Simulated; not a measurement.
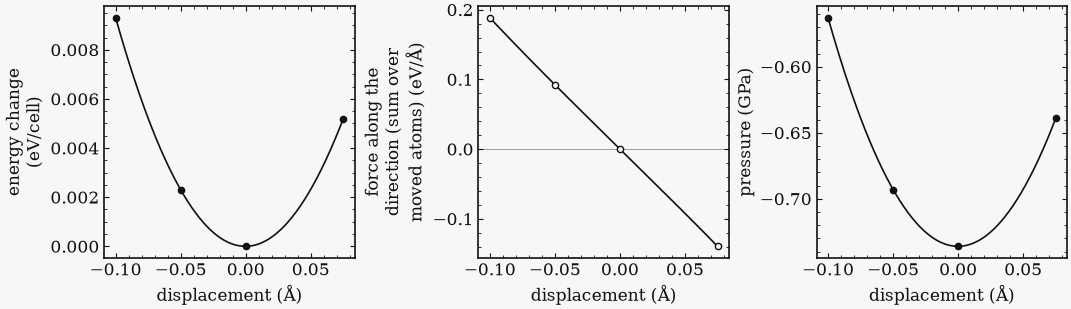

Caption: Energy change, force along the direction (sum over moved atoms) and pressure against displacement for BiTe, space group R-3m (No. 166).

The energy rises on both sides of the starting structure, which is therefore the lowest of these points. The energy change is 0.0093 eV/cell at displacement −0.100 Å and 0.0052 eV/cell at 0.075 Å; the lowest computed point is at displacement 0.000 Å (0.0000 eV/cell), and no other minimum shows among the points. The force along the direction (sum over moved atoms) falls from 0.1883 eV/Å at displacement −0.100 Å to −0.1395 eV/Å at 0.075 Å, and changes sign near 0.000 Å. The pressure goes from −0.563 GPa at displacement −0.100 Å to −0.639 GPa at 0.075 Å, not monotonically, with a low of −0.736 GPa at 0.000 Å.

How it was computed, with an electronic-structure code: all atoms of one element of a crystal moved along a line, all else fixed, by plane-wave density functional theory with PAW datasets, free energies less that of the undisturbed cell, pressure positive in compression; scalar-relativistic. Level: r2SCAN, no spin polarisation.

wave cutoff 500 eV; k mesh 12×12×12; occupations Fermi–Dirac; smearing width 0.1 eV; k shift (0, 0, 0) (mesh steps); start as given; moved element Te; direction (0, −0.8602, −0.51) (Cartesian unit vector).

The given structure:
```
CELL_PARAMETERS angstrom
2.42271 1.39875 3.31729
-2.42271 1.39875 3.31729
0.00000 -2.79750 3.31729
ATOMIC_POSITIONS crystal
Bi 0.50000 0.50000 0.50000
Te 0.00000 0.00000 0.00000
```

Limits of the calculation: reference crystal is not relaxed.

Cost: 4 of the runs behind this (r2SCAN single point; inputs of 2 atoms) took 30 s to 2.1 min of wall time each, on one thread of AMD EPYC 7R43 (Zen 3). Launch command: `dft run input.yaml --threads 1 --pin off --max-ram 2560MiB --backend cpu --events-out ev --progress --plain --runs-dir out`. The hosts were shared, and the program was a development build.
